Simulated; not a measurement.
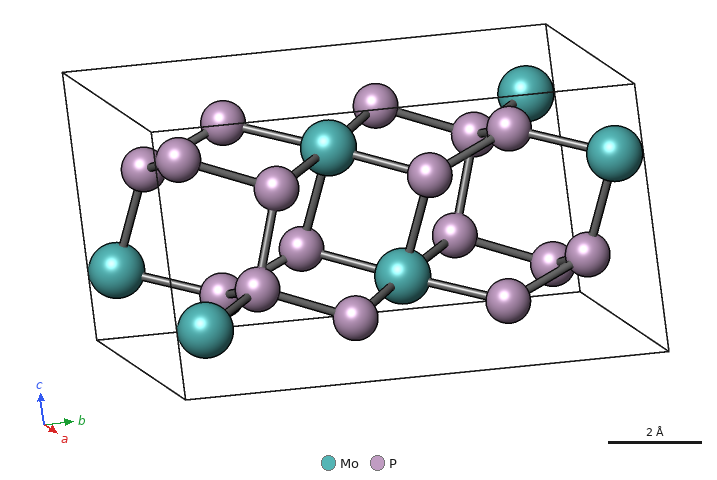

This ball-and-stick model is shown slightly off an axis. One conventional unit cell is framed, with atoms on its boundary repeated. Cell: a = 5.34 Å, b = 11.21 Å, c = 5.86 Å, α = 90.00°, β = 110.69°, γ = 90.00°.

Its origin is a structure as deposited in the Crystallography Open Database. Earlier steps of the study may have refined or changed the cell and positions. The program was used for an electronic-structure calculation on it.

Notes on the structure:

The structure is one of MoP$_{4}$. The atoms follow space group C2/c (No. 15); the Bravais lattice is base-centred monoclinic. Content of the cell: 4 Mo, 16 P (Z = 4). The neighbours of Mo are six P in a distorted octahedral arrangement at about 2.4 to 2.5 Å. P takes two kinds of site: 8f with two Mo and two P (about 2.4 to 2.5 Å to Mo, 2.2 Å to P); 8f with three P and one Mo in a distorted tetrahedral arrangement (about 2.2 Å to P, 2.5 Å to Mo). Some metal-metal contacts may not be counted. The bonds build a three-dimensional framework.

The calculation used DFT PBE, scalar-relativistic, plane waves, PAW, with plane waves up to 420 eV, k-points about 0.17 Å⁻¹ apart, Gaussian smearing of 0.1 eV, no spin polarisation.

Is the electronic structure metallic or gapped?

No gap: in this calculation bands cross the Fermi level.

List the Bader charges.

Mo +0.78 e; P -0.29 to -0.10 e.

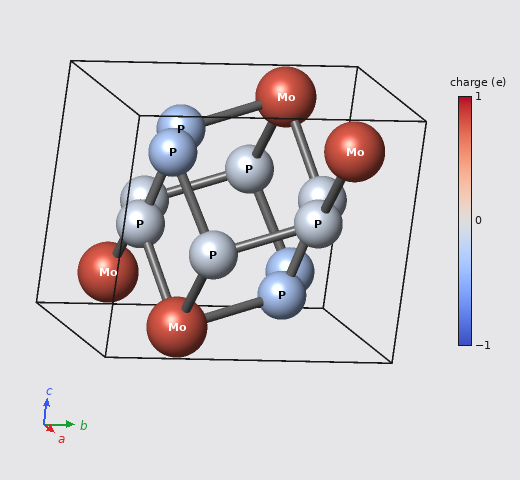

The atoms coloured by those charges. The run's cell of 10 atoms is drawn in a reduced setting, so axes and origin can differ from the first picture.

Does this geometry sit at a stationary point of the energy?

Yes. All forces vanish to within 0.01 eV/Å. The pressure is 0.0 GPa, close to zero.

The PBE single point behind this (10 atoms in its input) needed 3.8 min (wall time) on 2 threads of Arm Neoverse V2. The command was `dft run input.yaml --threads 2 --pin off --max-ram 5120MiB --backend cpu --events-out ev --progress --plain --runs-dir out`. The host was shared, and the program was a development build.
